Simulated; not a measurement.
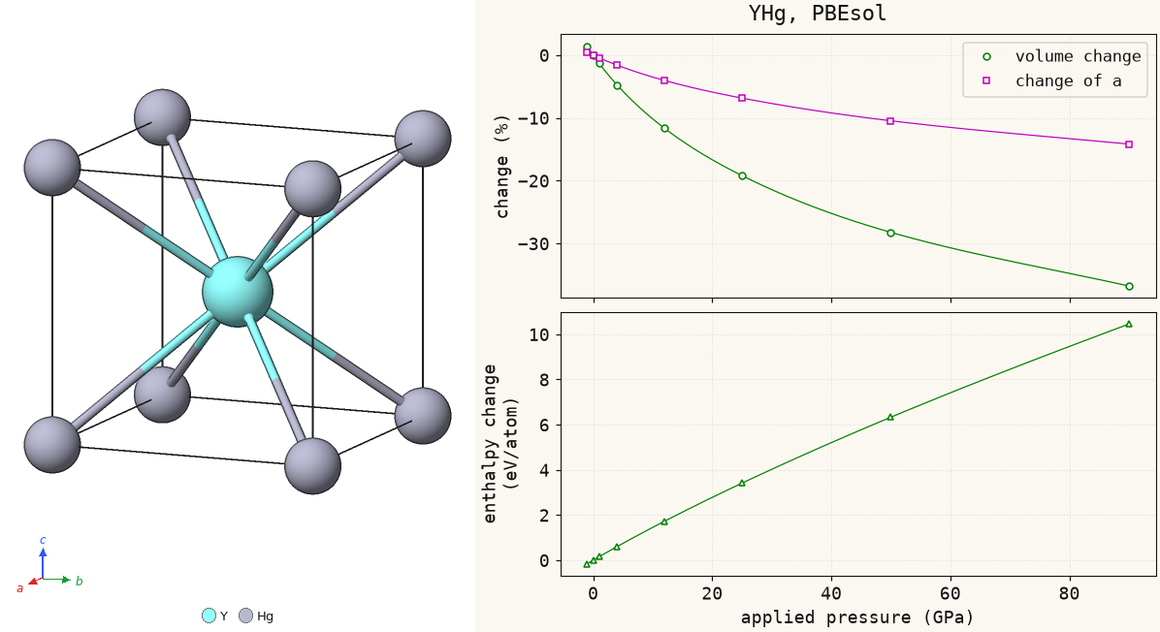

Figure. Volume change, change of a and enthalpy change against applied pressure for YHg, space group Pm-3m (No. 221). The conventional cell is drawn beside the plot.

The change of b equals the change of a; the change of c equals the change of a.

The volume change falls from 1.38 % at applied pressure −1 GPa to −36.77 % at 90 GPa. The change of a falls from 0.46 % at applied pressure −1 GPa to −14.17 % at 90 GPa. The enthalpy change rises from −0.2 eV/atom at applied pressure −1 GPa to 10.5 eV/atom at 90 GPa. The solid is metallic at every point.

How it was computed, with an electronic-structure code: volume, enthalpy and cell of a crystal along a series of hydrostatic pressures at zero temperature, keeping its symmetry; changes are against the given cell; the k mesh follows the cell and the gap; plane waves with PAW datasets, Γ-centred k mesh; energies extrapolated to zero smearing. Level: PBEsol, no spin polarisation.

```json
{"setting": "wave cutoff", "value": "420 eV"}
{"setting": "occupations", "value": "Gaussian"}
{"setting": "k mesh at zero pressure", "value": "12×12×12"}
{"setting": "smearing width at zero pressure", "value": "0.1 eV"}
```

Cell as given: a = 3.666 Å, b = 3.666 Å, c = 3.666 Å, α = 90.00°, β = 90.00°, γ = 90.00°; 2 atoms.

Caveats: far from the equilibrium volume.

Input of one of the runs behind the figure:
```
crystal:
  lattice:
    - [3.5125800211, 0.0, 0.0]
    - [0.0, 3.5125800211, 0.0]
    - [0.0, 0.0, 3.5125800211]
  atoms:
    - { symbol: "Y", position: [0.5, 0.5, 0.5] }
    - { symbol: Hg, position: [0.0, 0.0, 0.0] }
basis:
  ecutwfc: 420
kpoints:
  mp_grid: { grid: [12, 12, 12] }
hamiltonian:
  xc: pbesol
scf:
  occupations: { method: gaussian, width: 0.1 }
output:
  forces: true
  stress: true
  eigenvalues: true
relax:
  adjacent_minimum: "off"
  f_tol: 0.008
  max_steps: 50
  cell: { stress_tol: 0.08, p_target: 12.0 }
```

Run as:
```bash
dft run input.yaml --threads 1 --pin off --max-ram 2560MiB --backend cpu --events-out ev --progress --plain --runs-dir out
```

Timing: 8 timed runs behind this (inputs of 2 atoms) needed 14 to 28 s of wall time each (median 17 s), on one thread of Arm Neoverse V1 or Arm Neoverse V2. Among them: PBEsol cell relaxation, 17 s. The hosts were shared, so the times are rough. The program was a development build.
